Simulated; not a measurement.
# Si: what the fields show

```
Si
1.0
     1.92502   -3.32388    0.00000
     5.73921    3.30319    0.00000
     0.00000    0.00000    6.34124
Si
8
Direct
  0.50000 0.16711 0.06306
  0.00000 0.66711 0.06306
  0.99956 0.33333 0.56306
  0.49956 0.83333 0.56306
  0.50000 0.16711 0.43694
  0.00000 0.66711 0.43694
  0.99956 0.33333 0.93694
  0.49956 0.83333 0.93694
```

Space group Cmcm (the run itself found P21/m); a cell that goes back to a database of computed crystals (as listed there, or changed since), not necessarily the ambient phase; started from the database structure prototype, which need not be the ambient phase; changed on purpose from its base cell (shear xy strain -0.5%).

Computed with an electronic-structure code, DFT, HSE06, plane waves, PAW.

In a PAW calculation such maps are meaningful between the atoms, not at the nuclei.

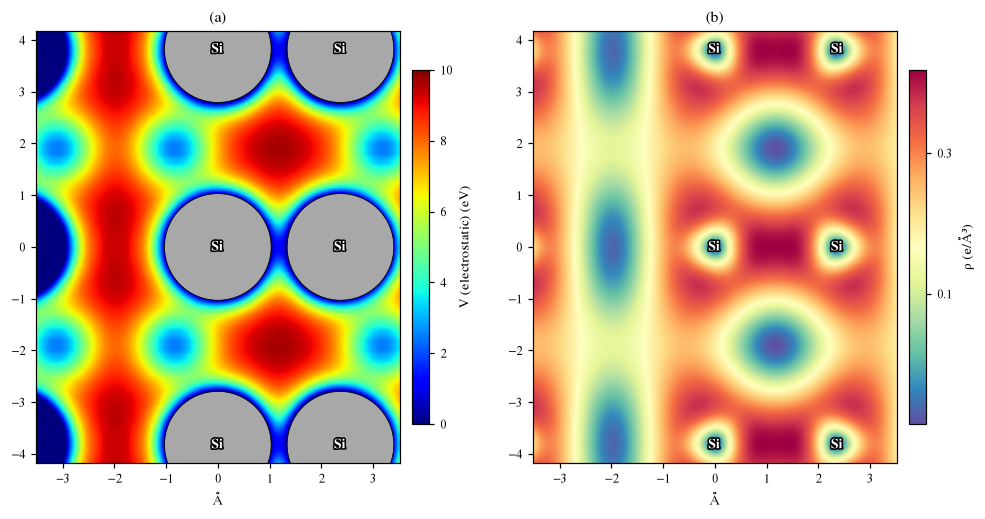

Figure 1. (a) electrostatic potential energy of an electron; (b) valence electron density on the (110) plane of the conventional cell. Grey discs cover the atomic cores in the potential map.

**What does the map show?**

The plane passes through Si nuclei. Si–Si (2.37 Å): the density is about 0.57 e/Å³ at the midpoint. Between the atoms the lowest density in this plane is 0.04 e/Å³. Outside the cores the potential energy rises away from the atoms and is highest about 2.2 Å from the nearest atoms; its zero is arbitrary.

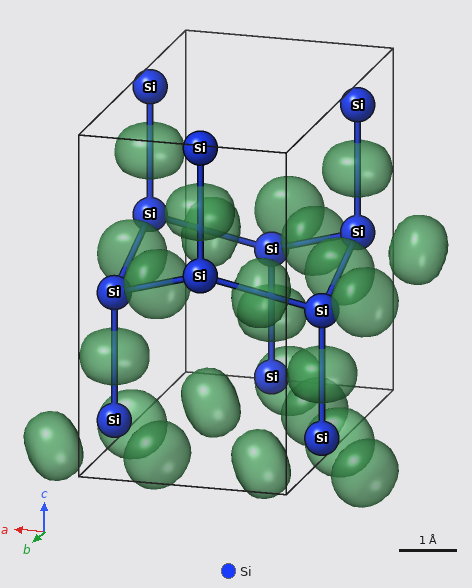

Figure 2. Isosurface of the ELF at 0.85 (green), seen at an oblique angle. Only the valence region is drawn (cores and ρ < 0.01 e/Å³ removed). Sticks mark near contacts.

**What do the ELF domains correspond to?**

At this value the surface marks out 16 regions between bonded Si–Si atoms (shared pairs), counted in one cell of 8 atoms. Regions shared between cells count once.


Si–Si (2.35 Å): the ELF peaks at about 0.95 between the atoms, as expected for a shared electron pair.

**Does the calculation make it a metal, or give it a gap?**

It is gapped, with a Kohn–Sham gap of 0.91 eV on the k-point mesh (the band edges may lie off the mesh, which would make the gap smaller).

Run time: the HSE06 single point behind this (4 atoms in its input) took 84 s on 4 threads of Arm Neoverse N1, with a peak memory of 2.1 GiB. The command was `dft run input.yaml --threads 4 --pin off --max-ram 3686MiB --backend cpu --events-out ev --progress --plain --runs-dir out`. The host was shared, and the program was a development build.
